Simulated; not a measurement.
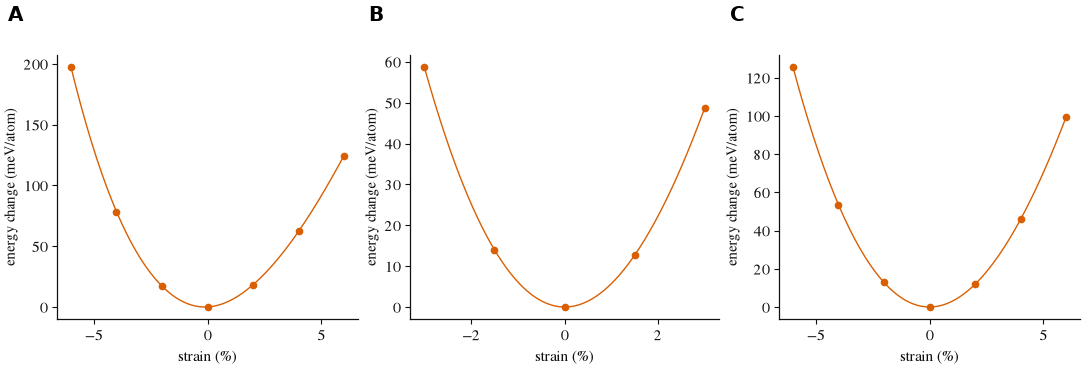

Each panel shows the energy change against strain for one of these solids: Al₃GaN₄, P-43m (No. 215), 10.7 Å³/atom, strain kind isotropic; MoS₂, P6_3/mmc (No. 194), 17.9 Å³/atom, strain kind biaxial ab; Rh, P6_3/mmc (No. 194), 13.6 Å³/atom, strain kind biaxial ab.

How it was computed, with an electronic-structure code: energy, stress and cell of a relaxed crystal along a series of strains, atoms and what the cell freedom names relaxed within the symmetry; plane waves with PAW datasets, Γ-centred k mesh; energies extrapolated to zero smearing. Level: PBEsol, no spin polarisation.

Q: Match the panels to the solids.

A: A is Rh (energy change from 0 meV/atom to 197 meV/atom); B is Al₃GaN₄ (energy change from 0.00 meV/atom to 58.68 meV/atom); C is MoS₂ (energy change from 0 meV/atom to 125 meV/atom).

For MoS₂, limits of the calculation: a crossing between the sampled k points may be missed; coarse k mesh.

For Rh, limits of the calculation: given cell holds a small stress on this mesh.

Timing: 19 timed runs behind this (inputs of 2 to 8 atoms) took 3.3 to 69 s of wall time each (median 36 s), on 1 to 2 threads of various AMD EPYC and Arm Neoverse processors. The hosts were shared, so the times are rough. The program was a development build.
